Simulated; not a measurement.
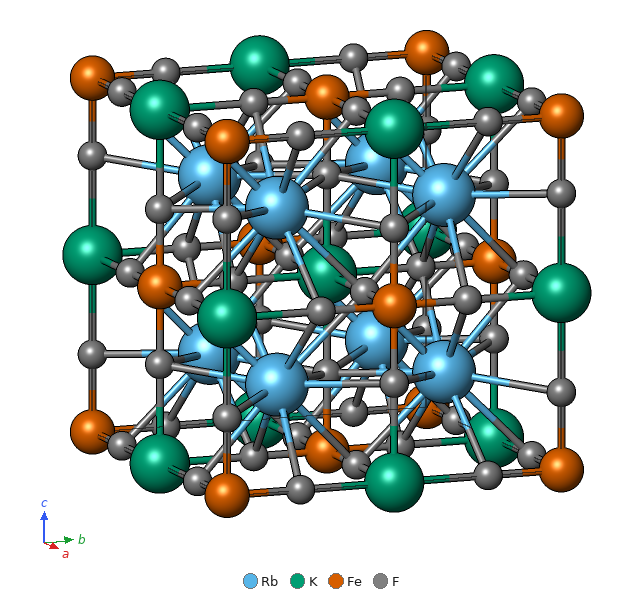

The figure gives a ball-and-stick picture of the atoms, viewed slightly off an axis. The conventional unit cell is drawn as a box.

Treated as bonds: F–Fe up to 2.46 Å, F–K up to 3.16 Å, F–Rb up to 3.60 Å (cut-off distances).

The composition is KRb2FeF6.

Question: Structure type?

Answer: Double perovskite (elpasolite, K₂NaAlF₆ type).

Question: Which atoms are bonded to Rb?

Answer: Each Rb has twelve F.

Question: Is the bonded network molecular, chain-like, layered or three-dimensional?

Answer: With all bonds counted the structure is a three-dimensional framework. Leaving out the bonds to K and Rb, what remains is separate FeF6 groups.

The structure was taken from a structure based on an entry of the Crystallography Open Database. The geometry comes from a coarse first relaxation with DFT PBE+D3(BJ), scalar-relativistic, plane waves, PAW.

Cost: the PBE+D3(BJ) cell relaxation behind this (10 atoms in its input) took 27 s (wall time) on 2 threads of Intel Xeon Platinum 8488C (Sapphire Rapids), with a peak memory of 0.65 GiB. The host was shared, and the program was a development build.
